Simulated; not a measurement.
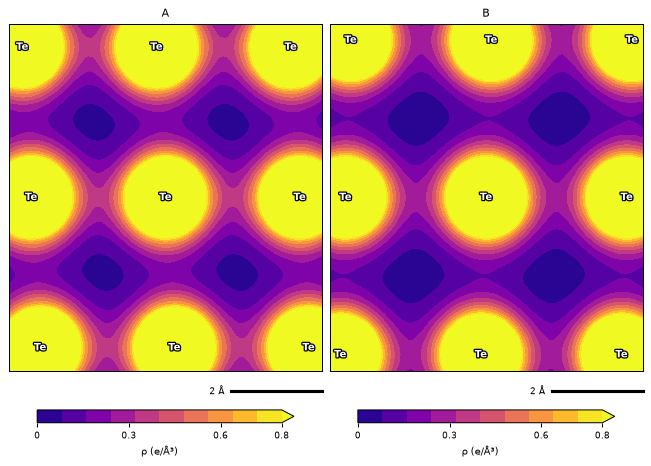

Te. The valence charge density (pseudo) of two cells that differ in size and shape, on the (001) plane of each (indices in the axes of the calculation cell), at one length scale and on one colour scale; one has 30.3 and the other 34.8 Å³ an atom.

Theory: DFT PBE, scalar-relativistic, plane waves, PAW.

The density is the valence pseudo-density of a PAW calculation; it isn't the true density close to the nuclei.

Q: Which panel shows the smaller cell, and what does the compression change?

A: Panel A is the smaller cell, by 13 % in volume. From the larger cell to the smaller, Te–Te goes from 3.09 to 2.95 Å, and the density at its midpoint from 0.27 to 0.34 e/Å³; the pressure goes from −2.1 to 5 GPa.

Run times: of two timed runs behind this (PBE single point), the shorter needed 37 s of wall time and the longer 42 s, on one thread of Arm Neoverse V2. The hosts were shared, so the times are rough. The program was a development build.
